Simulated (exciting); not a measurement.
# Energy of Br along an even scaling of the cell

System: Br (I4/mmm, 1 atom in the cell).
Method: Kohn-Sham DFT of a periodic cell, PBE, all-electron LAPW+lo, shipped species files, no spin polarisation (exciting sodium).

The 7 runs differ only in the geometry, by an even scaling of the cell at fixed fractional positions. The structure derives from a Materials Project entry.

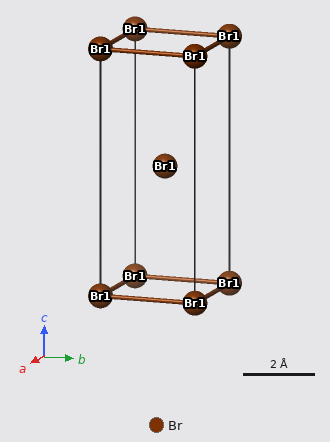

Figure 1. The structure of run 4 (ball-and-stick view of the cell 2 times as large as that of the calculation, set on its symmetry axes, seen slightly off an axis; atoms are numbered from 1 in the order of the input).

**Input of run 4**
```
<input>
  <title>Br</title>
  <structure speciespath="./" tshift="false">
    <crystal scale="1">
      <basevect>-2.690009463127 2.690009463127 6.760528035391</basevect>
      <basevect>2.690009463127 -2.690009463127 6.760528035391</basevect>
      <basevect>2.690009463127 2.690009463127 -6.760528035391</basevect>
    </crystal>
    <species speciesfile="Br.xml" rmt="2">
      <atom coord="0.000000000000 0.000000000000 0.000000000000"/>
    </species>
  </structure>
  <groundstate do="fromscratch" ngridk="13 13 13" rgkmax="9" gmaxvr="14" lmaxapw="10" lmaxmat="10" lmaxvr="8" xctype="GGA_PBE" stype="Fermi Dirac" swidth="0.00183747" nempty="8" ValenceRelativity="iora*" epsengy="1e-05" epspot="1e-05" maxscl="60" tforce="true" outputlevel="normal"/>
</input>
```

Command:
```bash
OMP_NUM_THREADS=1 exciting_smp
```

Lattice vectors (Å) and fractional positions of run 4:
```
  -1.423492    1.423492    3.577517
   1.423492   -1.423492    3.577517
   1.423492    1.423492   -3.577517
Br  0.000000  0.000000  0.000000
```

Run 5 has the same physical settings and fractional positions; its lattice vectors (Å) are:
```
  -1.432919    1.432919    3.601210
   1.432919   -1.432919    3.601210
   1.432919    1.432919   -3.601210
```

**Results, with one run withheld**

| run | volume per atom (Å³) | free energy per atom, from the lowest run given (meV) |
| --- | --- | --- |
| 1 | 27.257 | 34.25 |
| 2 | 27.837 | 21.13 |
| 3 | 28.417 | 11.61 |
| 4 | 28.997 | 4.76 |
| 5 | 29.577 | ? |
| 6 | 30.157 | 0.00 |
| 7 | 30.737 | 1.00 |

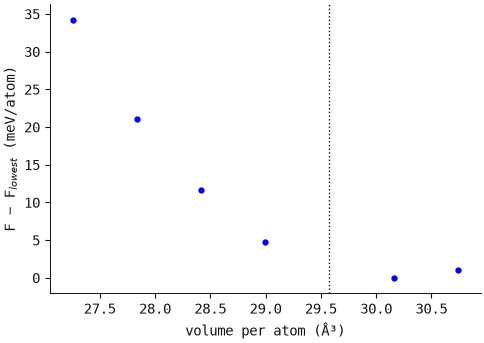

Figure 2. Free energy per atom of the runs given; the dotted line marks run 5.

Estimate the energy of run 5 from the others.

A cubic polynomial in V^(−2/3) (the Birch–Murnaghan form), fitted to the 6 runs given, misses them by at most 0.14 meV per atom. With x = V^(−2/3) − 0.10629 Å⁻², it reads F = 6.2144 + 4082.1 x + 6.6107e+05 x² − 2.396e+05 x³ (meV per atom). At run 5 it gives 1.13 meV per atom, and the run itself gives 0.87. The fit has its minimum at 30.160 Å³ per atom, where V d²F/dV² gives 33.4 GPa. Cell shape and fractional positions are held, so this is the stiffness under even scaling; the relaxed bulk modulus wasn't computed and can be far lower in a crystal of layers, chains or molecules like this one.

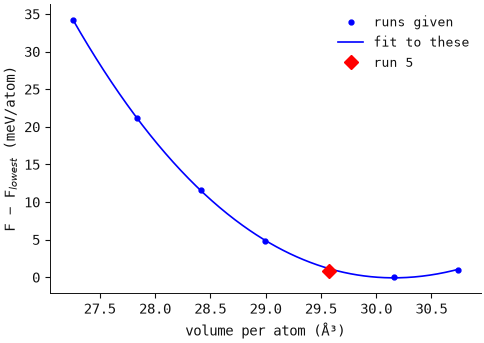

Figure 3. The fit and the withheld run.

**Some lines of the output (run 5)**
```
[...]
 Absolute change in total energy   (target) :  0.532868E-03  ( 0.100000E-04)
 Total energy                               :     -2606.64011962
 Fermi energy                               :         0.09343660
 DOS at Fermi energy (states/Ha/cell)       :        16.41145312
 Absolute change in total energy   (target) :  0.708303E-04  ( 0.100000E-04)
 Total energy                               :     -2606.64011728
 Fermi energy                               :         0.09343659
 DOS at Fermi energy (states/Ha/cell)       :        16.41145666
 Absolute change in total energy   (target) :  0.233739E-05  ( 0.100000E-04)
 Total energy                               :     -2606.64011643
 DOS at Fermi energy (states/Ha/cell)       :        16.41145435
 Absolute change in total energy   (target) :  0.851509E-06  ( 0.100000E-04)
 Total energy                               :     -2606.64011669
 DOS at Fermi energy (states/Ha/cell)       :        16.41145424
```

Notes: The cell holds an odd number of electrons but the run has no spin polarisation.

Wall time of the runs: PBE single point, 4.4 min; PBE equation of state (6 runs), 4.4 to 7.4 min each. They ran on one thread of Arm Neoverse V2. Each time covers all that its run computed. The hosts were shared, so the times are rough.
